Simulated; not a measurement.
Al₂O₃

The calculation's input:

```
crystal:
  lattice:
    - [1.476631865, 0.8525338048, 5.9573702999]
    - [-1.476631865, 0.8525338048, 5.9573702999]
    - [0.0, -1.7050676096, 5.9573702999]
  atoms:
    - { symbol: Al, position: [0.80706128, 0.80706128, 0.80706128] }
    - { symbol: Al, position: [0.30673961, 0.30673961, 0.30673961] }
    - { symbol: O, position: [0.97182741, 0.97182741, 0.97182741] }
    - { symbol: O, position: [0.41787587, 0.41787587, 0.41787587] }
    - { symbol: O, position: [0.19349481, 0.19349481, 0.19349481] }
basis:
  ecutwfc: 420
kpoints:
  mp_grid: { grid: [12, 12, 12] }
hamiltonian:
  xc: lda
scf:
  occupations: { method: gaussian, width: 0.05 }
output:
  forces: true
  stress: true
  eigenvalues: true
  write_density: true
  write_potential: true
  elf: true
  volumetric_format: npy
```

Launched as:

```sh
dft run input.yaml --threads 1 --pin off --max-ram 2560MiB --backend cpu --events-out ev --progress --plain --runs-dir out
```

Below, planes, directions and counts refer to the conventional cell (a = 2.95 Å, b = 2.95 Å, c = 17.87 Å, α = 90.00°, β = 90.00°, γ = 120.00°).

Space group R3m; a cell that goes back to a database of computed crystals (as listed there, or changed since), not necessarily the ambient phase; computed pressure about −2 GPa in this cell.

Level of theory: DFT LDA, scalar-relativistic, plane waves, PAW.

**What will maps of the valence pseudo-density and electron localisation function show?**

Al–O (1.71 Å): ρ is about 0.85 e/Å³ halfway; the ELF peaks at about 0.85 in the valence shell of O, 0.8 Å from its nucleus, and is about 0.85 at the midpoint.
Al–O (1.95 Å): ρ is about 0.55 e/Å³ halfway; the ELF peaks at about 0.85 in the valence shell of O, 0.7 Å from its nucleus, and is about 0.80 at the midpoint.

**Metal or insulator at this level of theory?**

It is gapped, with a Kohn–Sham gap of 4.4 eV at the computed k-points (the band edges may lie off the mesh, which would make the gap smaller).

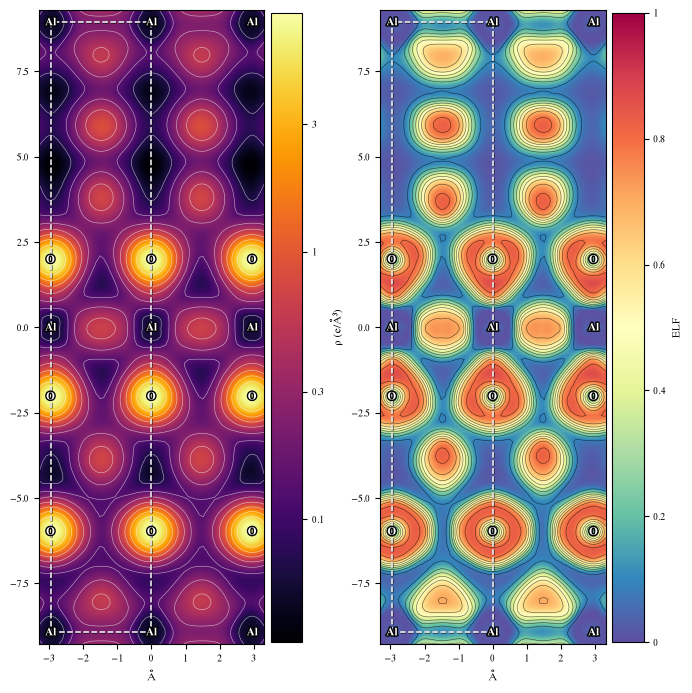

Computed valence pseudo-density and electron localisation function on the (100) plane of the conventional cell, in this order. Atoms just off the plane (Al, 0.9 Å away and O, 0.9 Å away) can leave unmarked features too.

The density is the valence pseudo-density of a PAW calculation; it isn't the true density close to the nuclei.

Run time: a run of the LDA single point behind this (5 atoms in its input) took 34 s (wall time) on one thread of Intel Xeon at 2.5 GHz (Skylake/Cascade Lake), with a peak memory of 0.44 GiB. The host was shared, and the program was a development build.
